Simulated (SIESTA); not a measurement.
# A series of single points on CdF₂

System: CdF₂ (Fm-3m, 3 atoms in the cell).
Method: Kohn-Sham DFT of a periodic cell, LDA, PseudoDojo 0.4 standard, converted to PSML, no spin polarisation (SIESTA 5.4.2).

The 7 runs differ only in the geometry, by an even scaling of the cell at fixed fractional positions. The structure derives from an entry of the Crystallography Open Database.

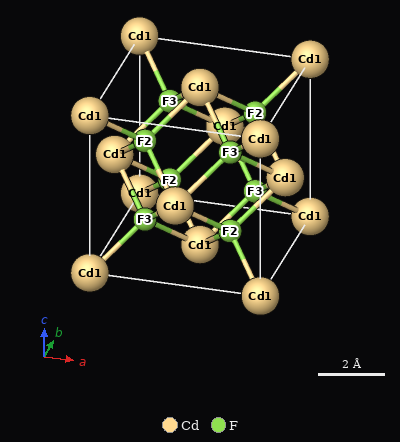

Figure 1. The structure of run 4 (ball-and-stick view of the cell 4 times as large as that of the calculation, set on its symmetry axes, seen at an oblique angle; atoms are numbered from 1 in the order of the input). An atom can appear more than once, as a periodic image.

**Input of run 4**
```
SystemName                      CdF2
SystemLabel                     CdF2
NumberOfSpecies                 2
NumberOfAtoms                   3
%block ChemicalSpeciesLabel
  1  48 Cd
  2   9 F
%endblock ChemicalSpeciesLabel

LatticeConstant                 1.0 Ang
%block LatticeVectors
     0.0000000000     2.6940000000     2.6940000000
     2.6940000000     0.0000000000     2.6940000000
     2.6940000000     2.6940000000     0.0000000000
%endblock LatticeVectors
AtomicCoordinatesFormat         Fractional
%block AtomicCoordinatesAndAtomicSpecies
     0.0000000000     0.0000000000     0.0000000000  1  Cd
     0.7500000000     0.7500000000     0.7500000000  2  F
     0.2500000000     0.2500000000     0.2500000000  2  F
%endblock AtomicCoordinatesAndAtomicSpecies

%block kgrid.MonkhorstPack
    9   0   0  0.0
    0   9   0  0.0
    0   0   9  0.0
%endblock kgrid.MonkhorstPack
XC.Functional                   LDA
XC.Authors                      PW92
PAO.BasisSize                   DZP
PAO.EnergyShift                 0.003 Ry
Mesh.Cutoff                     800 Ry
OccupationFunction              FD
ElectronicTemperature           0.05 eV
MaxSCFIterations                120
SCF.MustConverge                false
SCF.Mixer.Method                Pulay
SCF.Mixer.Weight                0.25
SCF.Mixer.History               8
SCF.DM.Tolerance                5.0e-05
SCF.H.Tolerance                 1.0e-03 eV
WriteForces                     true
Charge.Mulliken                 end
%block PAO.Basis
  Cd 5
  n=4 0 2
    2.630 0.000
  n=5 0 2
    7.445 0.000
  n=4 1 2
    2.973 0.000
  n=5 1 1
    7.445
  n=4 2 2
    4.594 0.000
%endblock PAO.Basis
```

Command:
```bash
siesta < CdF2.fdf > CdF2.out 2>&1
```

Run 3 differs from it as follows:
```diff
-     0.0000000000     2.6940000000     2.6940000000
-     2.6940000000     0.0000000000     2.6940000000
-     2.6940000000     2.6940000000     0.0000000000
+     0.0000000000     2.6759189183     2.6759189183
+     2.6759189183     0.0000000000     2.6759189183
+     2.6759189183     2.6759189183     0.0000000000
```

**Results, with one run withheld**

```tsv
run	volume per atom (Å³)	free energy per atom, from the lowest run given (meV)	pressure (GPa)	gap on the mesh (eV)
1	12.253	1.53	2.39	3.08
2	12.513	0.00	−0.53	3.01
3	12.774	?	?	?
4	13.035	10.07	−5.36	2.87
5	13.295	20.47	−7.38	2.80
6	13.556	34.03	−9.18	2.73
7	13.817	50.23	−10.71	2.66
```

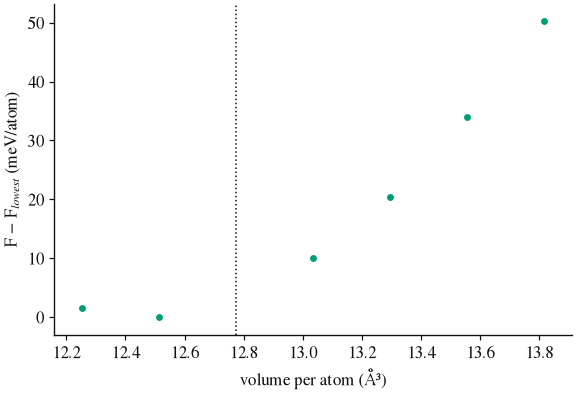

Figure 2. Free energy per atom of the runs given; the dotted line marks run 3.

Fit the runs given and predict run 3.

A cubic polynomial in V^(−2/3) (the Birch–Murnaghan form), fitted to the 6 runs given, misses them by at most 0.03 meV per atom. With x = V^(−2/3) − 0.18033 Å⁻², it reads F = 10.858 − 3804.9 x + 3.2438e+05 x² + 1.2218e+06 x³ (meV per atom). At run 3 it gives 3.04 meV per atom, and the run itself gives 3.11. The slope of the fit gives a pressure −dF/dV of −3.13 GPa there, and the run prints −3.16 GPa. The fit has its minimum at 12.465 Å³ per atom, where V d²F/dV² gives 136 GPa: the bulk modulus at this level, since symmetry fixes the shape and the positions. The gap on the mesh goes, without turning, from 3.08 eV in run 1 to 2.66 eV in run 7; run 3 has 2.94 eV. These are gaps of this functional on this mesh, which can miss the band edges; they aren't the measured gap.

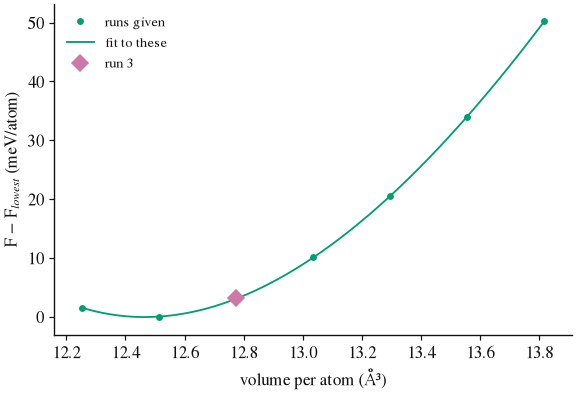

Figure 3. The fit and the withheld run.

**Some lines of the output (run 3)**
```
[...]
outcell: Cell volume (Ang**3)        :     38.3221
stepf: Fermi-Dirac step function
siesta: Etot    =     -6106.049103
siesta: FreeEng =     -6106.049103
        iscf     Eharris(eV)        E_KS(eV)     FreeEng(eV)     dDmax    Ef(eV) dHmax(eV)
siesta: E_KS(eV) =            -6108.4822
siesta: E_KS - E_eggbox =     -6108.4822
siesta: Etot    =     -6108.482243
siesta: FreeEng =     -6108.482243
siesta:         Fermi =      -6.545904
siesta: Cell volume =         38.322060 Ang**3
    Orbital volume contribution        =           1.290411 eV
```

Notes: Points of doubt noted for this run: mulliken charges of long orbitals. With a small basis of atomic orbitals these values can differ much from converged plane-wave results.

Run times: 7 timed runs behind this (LDA single point; inputs of 3 atoms) needed 27 to 32 s of wall time each (median 29 s), on one thread of Intel Xeon Platinum 8375C (Ice Lake). Launch command of the longest: `siesta CdF2.fdf > CdF2.out 2>&1`. The hosts were shared, so the times are rough.
